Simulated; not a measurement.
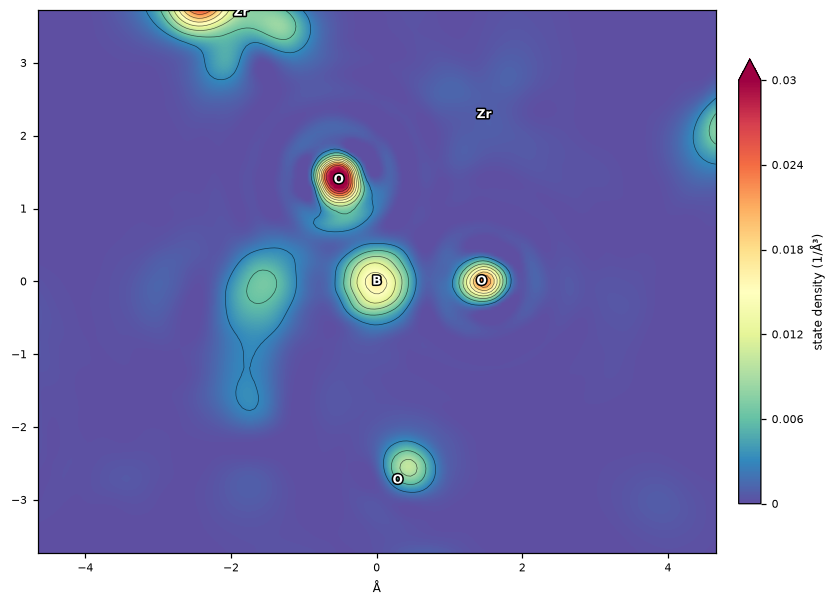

Figure. Interstitial B in ZrO2 (48-site supercell, relaxed). Density of the Kohn–Sham states between −0.32 and −0.17 eV from the Fermi level (set midway between the highest filled and lowest empty level), scaled to one electron: a map on a plane through the defect site (centre) and two of its neighbours; periodic copies of the defect may show near the edges.

Host space group Pnma; k mesh 2×2×1, Gaussian smearing of 0.05 eV; spin-polarised. The B atom has relaxed 0.7 Å away from where it was put; distances are from its end position. The host cell comes from a database of computed structures, not from a measurement. Periodic copies of the defect are only 6.9 Å apart, so its states may overlap. The defect started at one place with small seeded moments; other sites and spin states weren't tried.

The calculation used DFT PBE, scalar-relativistic, plane waves, PAW.

In a PAW calculation such maps are meaningful between the atoms, not at the nuclei.

Describe this state.

Answer. The state is localised: about 80 % of it stands above the even share that like atoms far from the site hold, and about 25 % lies on the three atoms within 1.7 Å of the site, out of 49. The largest shares are on one Zr atom 2.6 Å from the site (20 %), the B atom at the site (15 %), one Zr atom 2.4 Å from the site (10 %) and one O atom 2.5 Å from the site (under 10 %).
- Shares are sums over atomic cells sized by the Bader volumes.
- Projected on a minimal set of atomic orbitals, a measure other than the cells, its character is Zr 4d (60 %), B 2p (20 %) and O 2p (20 %).
- The window holds 1 spin-orbital, filled, all of one spin.
- The perfect supercell's gap on this k mesh is 4.2 eV (semilocal functionals narrow gaps, and a coarse mesh can miss the band edges).

Run times: 4 timed runs behind this (inputs of 48 to 49 atoms) needed 6.7 s to 3.2 min of wall time each, on 4 threads of Intel Xeon Platinum 8488C (Sapphire Rapids). Launch command: `dft run input.yaml --threads 4 --pin off --max-ram 10240MiB --backend cpu --events-out ev --progress --plain --runs-dir out`. The machines were shared with other jobs. The program was a development build.
